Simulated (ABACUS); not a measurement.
# A series of single points on TaN

System: TaN (P-6m2, 2 atoms in the cell).
Method: Kohn-Sham DFT of a periodic cell, PBE, PseudoDojo NC SR 0.4.1 PBE standard, no spin polarisation (ABACUS 3.10.1).

The 7 runs differ only in the geometry, by an even scaling of the cell at fixed fractional positions. The structure derives from an entry of the Crystallography Open Database.

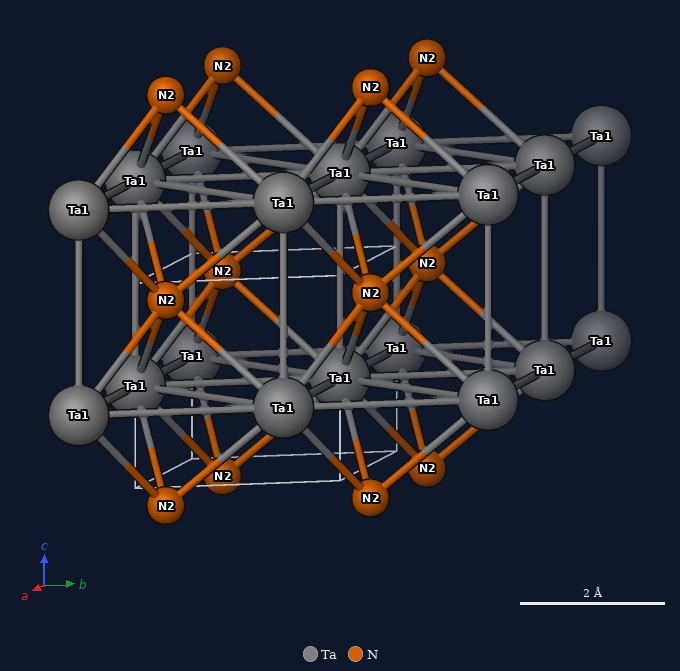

Figure 1. The structure of run 4 (ball-and-stick view of the cell of the calculation, repeated 2 × 2 × 2, seen slightly off an axis; atoms are numbered from 1 in the order of the input).

## The input of run 4
```
INPUT_PARAMETERS
suffix              TaN
calculation         scf
basis_type          lcao
pseudo_dir          ./
orbital_dir         ./
symmetry            1
dft_functional      pbe
ecutwfc             100
pseudo_rcut         10
nspin               1
nbands              13
ks_solver           genelpa
smearing_method     fd
smearing_sigma      0.00367493
scf_thr             1e-07
scf_nmax            100
mixing_type         broyden
mixing_beta         0.7
cal_force           1
cal_stress          1
out_mul             1
```

## File STRU of run 4
```
ATOMIC_SPECIES
Ta 180.9479 Ta.upf
N 14.0070 N.upf

NUMERICAL_ORBITAL
Ta_confined-atom_7au_3s2p2d1f.orb
N_confined-atom_6au_2s2p1d.orb

LATTICE_CONSTANT
1.8897261246

LATTICE_VECTORS
2.9380000000 0.0000000000 0.0000000000
-1.4690000000 2.5443826363 0.0000000000
0.0000000000 0.0000000000 2.8830000000

ATOMIC_POSITIONS
Direct

Ta
0.0
1
0.0000000000 0.0000000000 0.5000000000 1 1 1

N
0.0
1
0.6666666667 0.3333333333 0.0000000000 1 1 1
```

## File KPT of run 4
```
K_POINTS
0
Gamma
10 10 9 0 0 0
```

Command:
```bash
OMP_NUM_THREADS=1 mpirun -np 4 abacus > log
```

Run 2 differs from it as follows:
```diff
-2.9380000000 0.0000000000 0.0000000000
--1.4690000000 2.5443826363 0.0000000000
-0.0000000000 0.0000000000 2.8830000000
+2.8982924298 0.0000000000 0.0000000000
+-1.4491462149 2.5099948717 0.0000000000
+0.0000000000 0.0000000000 2.8440357641
```

## Results, with one run withheld

| run | volume per atom (Å³) | free energy per atom, from the lowest run given (meV) | pressure (GPa) |
| --- | --- | --- | --- |
| 1 | 10.129 | 72.71 | 30.75 |
| 2 | 10.345 | ? | ? |
| 3 | 10.560 | 14.78 | 12.95 |
| 4 | 10.776 | 2.54 | 5.36 |
| 5 | 10.991 | 0.00 | −1.46 |
| 6 | 11.207 | 6.16 | −7.59 |
| 7 | 11.422 | 20.16 | −13.11 |

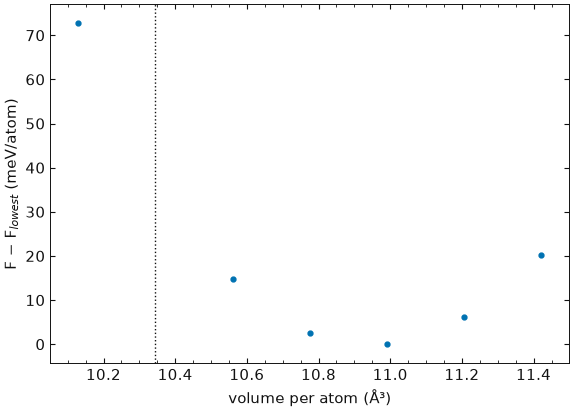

Figure 2. Free energy per atom of the runs given; the dotted line marks run 2.

Estimate the energy of run 2 from the others.

A cubic polynomial in V^(−2/3) (the Birch–Murnaghan form), fitted to the 6 runs given, misses them by at most 0.01 meV per atom. With x = V^(−2/3) − 0.20425 Å⁻², it reads F = 0.95901 + 1726 x + 6.3001e+05 x² + 4.8216e+05 x³ (meV per atom). At run 2 it gives 37.71 meV per atom, and the run itself gives 37.77. The slope of the fit gives a pressure −dF/dV of 21.35 GPa there, and the run prints 21.38 GPa. The fit has its minimum at 10.943 Å³ per atom, where V d²F/dV² gives 336 GPa. Cell shape and fractional positions are held, so this is the stiffness under even scaling; the relaxed bulk modulus wasn't computed.

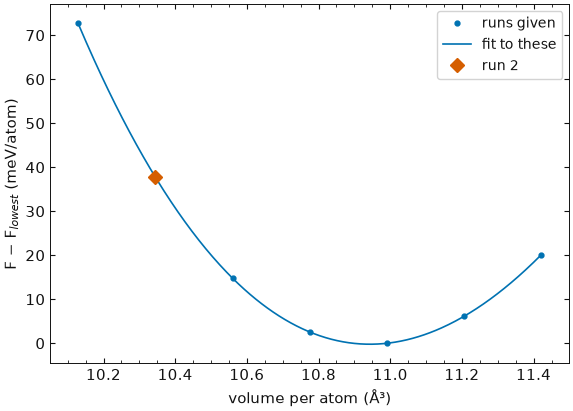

Figure 3. The fit and the withheld run.

## Some lines of the output (run 2)
```
[...]
 E_Fermi        1.5914260109         21.6524616934
 E_Fermi        1.5260012720         20.7623124548
 E_Fermi        1.5532196063         21.1326368912
 E_Fermi        1.5472482762         21.0513927773
 E_Fermi        1.5502483820         21.0922113107
 E_Fermi        1.5507170573         21.0985879653
 E_Fermi        1.5507571845         21.0991339232
 E_Fermi        1.5507533897         21.0990822922
 E_KS(sigma->0) -151.1087329618      -2055.9397858415
 E_Fermi        1.5507541391         21.0990924882
 final etot is -2055.9399279 eV
 EFERMI = 21.099092488 eV
 TOTAL-PRESSURE: 213.773965 KBAR
 !FINAL_ETOT_IS -2055.9399279140507133 eV
```

Notes: Points of doubt noted for this run: home made orbitals. Spin–orbit coupling is left out, which matters for Ta.

Wall times with 2 atoms in the input: PBE equation of state (6 runs), 6.8 to 7.9 s each; PBE single point, 8.2 s. They ran on 4 MPI ranks of Intel Xeon at 2.8 GHz (Skylake/Cascade Lake). Each time covers all that its run computed. The hosts were shared with other jobs.
